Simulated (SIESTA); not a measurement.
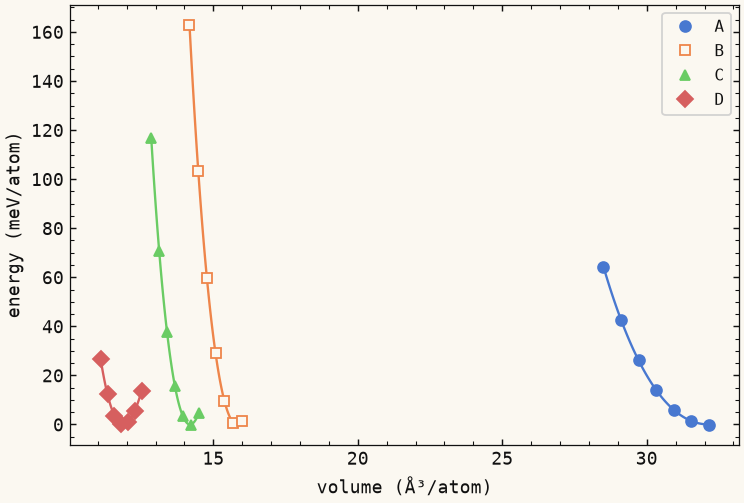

The figure shows the energy against volume, with one curve for each element, for Cu, Pb, Pt and Rh (all in space group Fm-3m (No. 225)). The labels are replaced by letters.

How it was computed, with SIESTA 5.4.2: DFT in numerical atomic orbitals with pseudopotentials, no spin polarisation; energies at scaled volumes of the given cell, shape and fractions fixed, counted from the fit's minimum, third-order Birch-Murnaghan fit. Level: PBE.

occupations Fermi–Dirac; smearing width 0.05 eV; potentials PseudoDojo 0.4 standard NC.

Q: Which letter stands for which compound?

A: A: Pb; B: Pt; C: Rh; D: Cu.

Keep in mind: the fit and the printed pressures may not fully agree, or the minimum may lie near the end of the range (Pb); short basis over semicore shells (Pt, Cu); spin-orbit coupling left out, heavy elements (Pb, Pt).

Run times: 4 timed runs behind this (PBE equation of state) took 2.7 to 5.1 min of wall time each, on one thread of Arm Neoverse V1 or Arm Neoverse V2. The hosts were shared with other jobs, which can slow a run.
